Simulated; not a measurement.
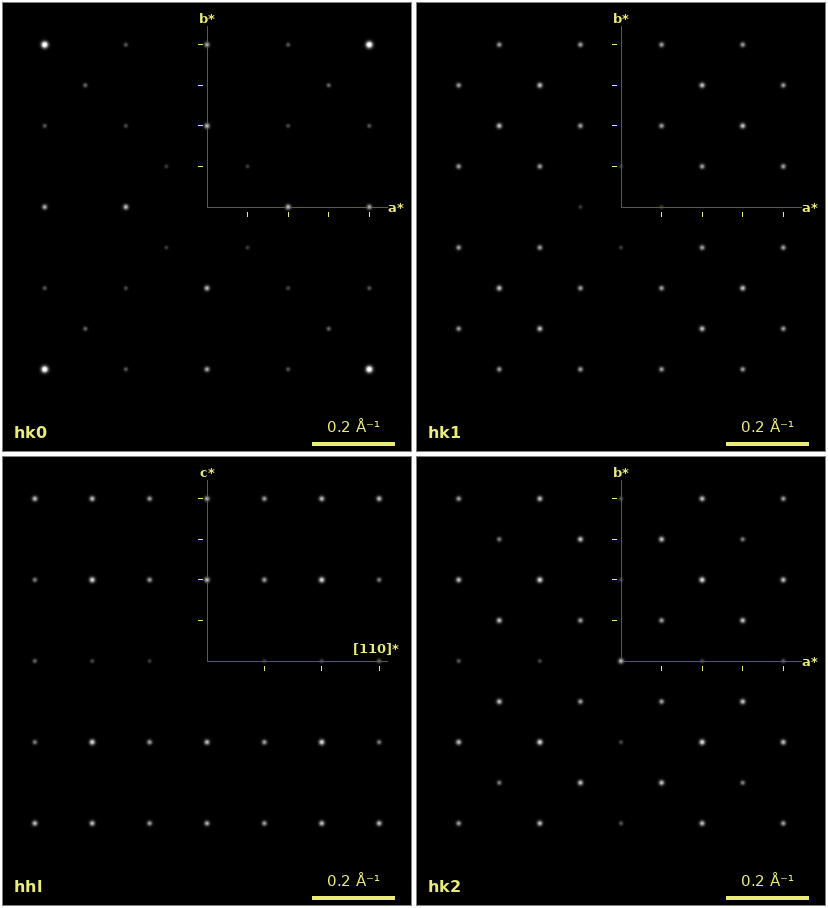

Simulated precession-type sections (neutrons; kinematic intensities, B = 0.5 Å²). The ticks mark integer indices of the conventional cell.

Question: What cell do the layers give?

Answer: a* = 0.099, b* = 0.099, c* = 0.099 Å⁻¹; the cell is cubic with a = 10.10 Å.

Question: Which reflection conditions do the layers show?

Answer: Reflections are present only under these conditions. hkl: h + k + l = 2n; hk0: h + k = 2n; hhl: l = 2n; h00: h = 2n. The lattice is body-centred (I). A few very weak reflections are below the display threshold.

Question: Which space groups fit?

Answer: The intensities have Laue symmetry m-3m (the hk0 layer shows 4mm, hk1 shows 4mm). With these conditions the candidates are I432 (No. 211), I-43m (No. 217), Im-3m (No. 229). Diffraction geometry alone does not choose among them; the structure has I-43m. The compound is Si. Structure: the geometry relaxed with DFT PBE, scalar-relativistic, plane waves, PAW.

The PBE cell relaxation behind this (23 atoms in its input) took 1.9 min of wall time on one thread (processor not recorded). The program was a development build.
